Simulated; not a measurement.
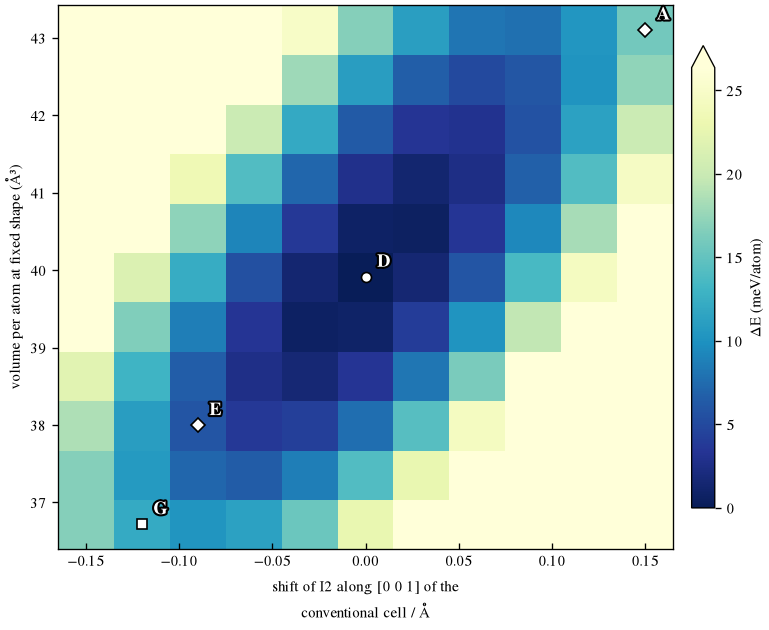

MgI2 (P-3m1, No. 164; 3 atoms in the cell). The energy is mapped over a free internal coordinate and the cell. The first coordinate is: shift of I2 along [0 0 1] of the conventional cell, Cartesian (0 0 1), its symmetry partners moved as symmetry demands (measured in the relaxed cell); the second: volume per atom at fixed shape. Nothing is relaxed (all other coordinates fixed). Grid: 11 × 11 points. Points are written as (first, second). Energies: meV/atom, counted from the lowest grid point. All numbers below come from DFT PBE, scalar-relativistic, plane waves, PAW. Settings: cutoff 520 eV, k-mesh 6×6×4 in the order of the run's cell vectors, gaussian smearing 0.05 eV, no spin polarisation.

The picture shows one coloured cell a grid point, one colour for all values above the top of the scale, lettered points.

Q: Rank the lettered points by energy, lowest first.

A: D (0.0 meV/atom), E (6.0 meV/atom), G (12.1 meV/atom), A (15.8 meV/atom).

Time and hardware: the run behind this (3 atoms in its input) took 3.5 min on one thread of AMD EPYC 9R45 (Zen 5). The command was `dft run input.yaml --threads 1 --pin off --max-ram 2048MiB --backend cpu --events-out ev --progress --plain --runs-dir out`. The host was shared with other jobs. The program was a development build.
